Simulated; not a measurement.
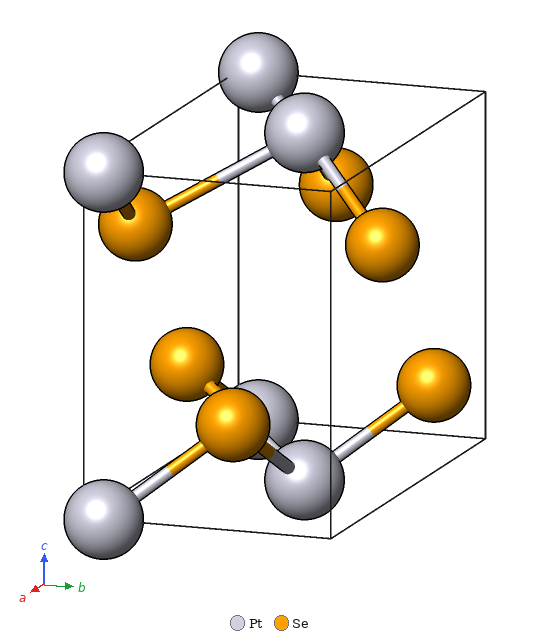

The structure above is drawn in ball-and-stick style and viewed slightly off an axis. Atoms at the boundary of the conventional unit cell (the box) are drawn once for each face, edge or corner they touch.

Bonding distances used: Pt–Se up to 2.87 Å (cut-off distances).

**What ratio of elements does the structure have?**

PtSe$_{2}$. The cell holds 2 Pt, 4 Se, counting shared atoms by their share.

**What are the crystal system and the lattice centring?**

Base-centred monoclinic.

**State the space group and its number.**

C2 (No. 5), with Pt on 2a and Se on 4c.

**How far does the bonding extend?**

The bonds build PtSe2 layers parallel to (001).

Provenance: a structure as deposited in the Crystallography Open Database. The cell was then strained or its atoms displaced on purpose. It was run through an electronic-structure code as a DFT input.

At this level of theory the run's own cell isn't at rest (compressed, at 8 GPa and force components up to 4.9 eV/Å), so its distances can differ from those at equilibrium, the more so the softer the solid.

The PBEsol single point behind this (3 atoms in its input) needed 40 s of wall time on one thread of Intel Xeon 6975P-C (Granite Rapids), with a peak memory of 0.76 GiB. The host was shared with other jobs. The program was a development build.
